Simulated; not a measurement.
**Energy of Ta along a strain of the cell**

System: Ta (1 atom in the cell).
Method: DFT r2SCAN, scalar-relativistic, plane waves, PAW, no spin polarisation.

The 6 runs differ only in the geometry, by a strain of the cell at fixed fractional positions. Against run 3, the strain is εxx = −0.01 η, εxy = η and εyy = −0.01 η. The structure derives from an entry of the Crystallography Open Database.

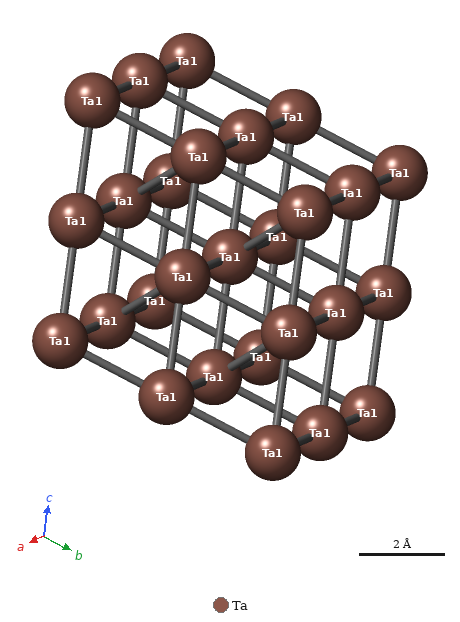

Figure 1. The structure of run 3 (ball-and-stick view of the cell of the calculation, repeated 2 × 2 × 2, seen slightly off an axis; atoms are numbered from 1 in the order of the input).

**Input of run 3**
```yaml
crystal:
  lattice:
    - [-1.630639, 1.630639, 1.65128]
    - [1.630639, -1.630639, 1.65128]
    - [1.671921, 1.671921, -1.65128]
  atoms:
    - { symbol: Ta, position: [0.0, 0.0, 0.0] }
basis:
  ecutwfc: 500
kpoints:
  mp_grid: { grid: [20, 20, 20] }
hamiltonian:
  xc: r2scan
scf:
  occupations: { method: gaussian, width: 0.15 }
output:
  forces: true
  stress: true
  eigenvalues: true
```

Command:
```bash
dft run input.yaml --threads 1 --pin off --max-ram 2560MiB --backend cpu --events-out ev --progress --plain --runs-dir out
```

Lattice vectors (Å) and fractional positions of run 3:
```
  -1.630639    1.630639    1.651280
   1.630639   -1.630639    1.651280
   1.671921    1.671921   -1.651280
Ta  0.000000  0.000000  0.000000
```

Run 5 differs from it as follows:
```diff
-    - [-1.630639, 1.630639, 1.65128]
-    - [1.630639, -1.630639, 1.65128]
-    - [1.671921, 1.671921, -1.65128]
+    - [-1.5996775, 1.5996775, 1.65128]
+    - [1.5996775, -1.5996775, 1.65128]
+    - [1.7028825, 1.7028825, -1.65128]
```

**Results, with one run withheld**

| run | strain parameter η (%) | free energy per atom, from the lowest run given (meV) | pressure (GPa) |
| --- | --- | --- | --- |
| 1 | −3.7506 | 10.29 | 0.81 |
| 2 | −0.6251 | 0.00 | 0.48 |
| 3 | 0.0000 | 2.12 | 0.55 |
| 4 | 0.6251 | 5.58 | 0.66 |
| 5 | 1.8753 | ? | ? |
| 6 | 2.5004 | 23.04 | 1.17 |

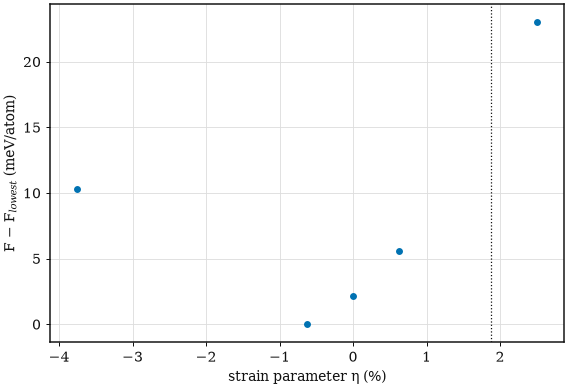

Figure 2. Free energy per atom of the runs given; the dotted line marks run 5.

What should run 5 give?

A cubic polynomial in the coordinate, fitted to the 5 runs given, misses them by at most 0.02 meV per atom. With x = η + 0.2500, it reads F = 1.1231 + 3.6485 x + 1.6674 x² − 0.035116 x³ (meV per atom). At run 5 it gives 16.07 meV per atom, and the run itself gives 16.16. The fit has its minimum at η = −1.3087 %.

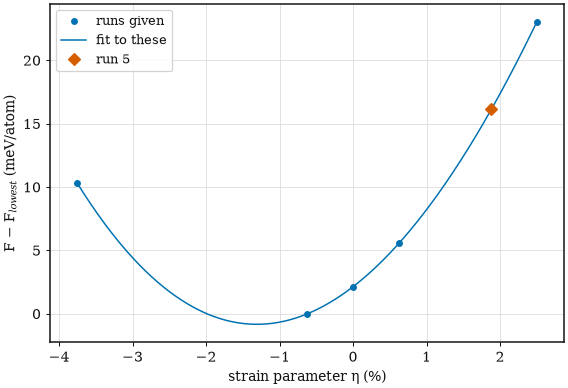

Figure 3. The fit and the withheld run.

**Output, shortened to warnings, some set-up lines, iterations and results (run 5)**
```
Basis set: ecut = 500 eV, 455 PW (Γ), exchange–correlation on 96×96×96 points (64 copies of the dense FFT grid, shifted against one another)
Symmetry: 8 space group operations
k-points: 1166 of 8000
Initial density: superposition of atomic densities (neutral atoms: chi_scale 0, normalization atom), corrected by the library's trained network
[...]
SCF iter   1: F=—  HF=-9944.290890 eV  |F-HF|=—  |Δ(HF+E_count)|=         —  Δρ=6.49e-3  dr2=2.20e-3  dr2_τ=1.58e-2  ethr=1.77e-3  ⟨swp⟩=5.1  Hψ=74834  notcnv=0
SCF iter   2: F=—  HF=-9944.308380 eV  |F-HF|=—  |Δ(HF+E_count)|=   1.75e-2  Δρ=3.66e-3  dr2=6.71e-4  dr2_τ=2.24e-4  ethr=1.69e-5  ⟨swp⟩=2.6  Hψ=29388  notcnv=0  defer=1
SCF iter   3: F=—  HF=-9944.309208 eV  |F-HF|=—  |Δ(HF+E_count)|=   8.28e-4  Δρ=5.53e-4  dr2=2.01e-5  dr2_τ=1.50e-5  ethr=5.16e-6  ⟨swp⟩=3.0  Hψ=20629  notcnv=0  defer=1
SCF iter   4: F=—  HF=-9944.309215 eV  |F-HF|=—  |Δ(HF+E_count)|=   7.41e-6  Δρ=1.07e-4  dr2=8.01e-7  dr2_τ=3.96e-7  ethr=1.55e-7  ⟨swp⟩=3.0  Hψ=20584  notcnv=0  defer=1
SCF iter   5: F=-9944.309216 eV  HF=-9944.309216 eV  |F-HF|=3.65e-8  |Δ(HF+E_count)|=   5.17e-7  Δρ=3.14e-5  dr2=7.48e-8  dr2_τ=7.56e-9  ethr=6.16e-9  ⟨swp⟩=2.5  Hψ=20202  …
SCF iter   6: F=-9944.309216 eV  HF=-9944.309216 eV  |F-HF|=3.57e-10  |Δ(HF+E_count)|=   4.48e-8  Δρ=2.47e-6  dr2=4.55e-10  dr2_τ=1.71e-10  ethr=5.76e-10  ⟨swp⟩=3.3  Hψ=48570 …
SCF 1 converged in 6 iterations: F = -9944.309216 eV  dr2 = 4.55e-10
SCF converged after 6 iterations
Free energy (F): -9944.309216 eV
Harris-Foulkes:  -9944.309216 eV  (|F-HF|=3.57e-10)
Internal energy: -9944.294818 eV  (E = F + TS)
E sigma→0 (E₀):  -9944.302017 eV
Entropy (-TS):   -0.014398 eV (-14.398 meV/atom)
Fermi energy:    18.501922 eV
--- Per-component energies (eV) ---
  E_band       = -116.130417
  E_kinetic    = 367.151196
  E_local      = -548.211234  (includes V_loc(G=0)·N_el)
  E_nonlocal   = 15.097448
  E_hartree    = 190.649315
  E_xc         = -204.459861
  E_vxc        = -222.148787  (∫ρ·V_xc dr)
  E_paw        = -8423.052323  (= ΣΔE_a)
  E_vpaw       = -120.551125  (= ΣTr[D̂ρ^β])
  E_aug_tail   = 0.000083  (compensation charges beyond the density's cutoff)
  E_vtau       = 11.233379  (kinetic-family band-sum trace: ∫τ·v_τ [+ j·A + Jᵃ·Aᵃ] dr)
  E_ewald      = -1340.713162
  E_core_change = -0.756280  (= ΣΔE_core)
  E_smearing   = -0.014398  (= −TS)
  E_closure    = 0.000000  (closes the sum)
  Σ components = -9944.309216   (vs F -9944.309216, Δ=0.00e0)
--- Forces (eV/Å), atoms counted from 1 ---
  atom   1  Ta     0.00000000     0.00000000     0.00000000
  max |Σ_I F_I| component: 0.00e0 eV/Å
--- Stress (GPa, compression-positive) ---
        0.856289      -4.527123       0.000000
       -4.527123       0.856289      -0.000000
        0.000000      -0.000000       1.230473
  P = ⅓ Tr σ = 0.9810 GPa (9.810 kbar)
```

Notes: Spin–orbit coupling is left out, which matters for Ta.

Timing: 6 timed runs behind this (r2SCAN single point) took 29 to 30 s of wall time each (median 29 s), on one thread of Arm Neoverse V1. The hosts were shared with other jobs. The program was a development build.
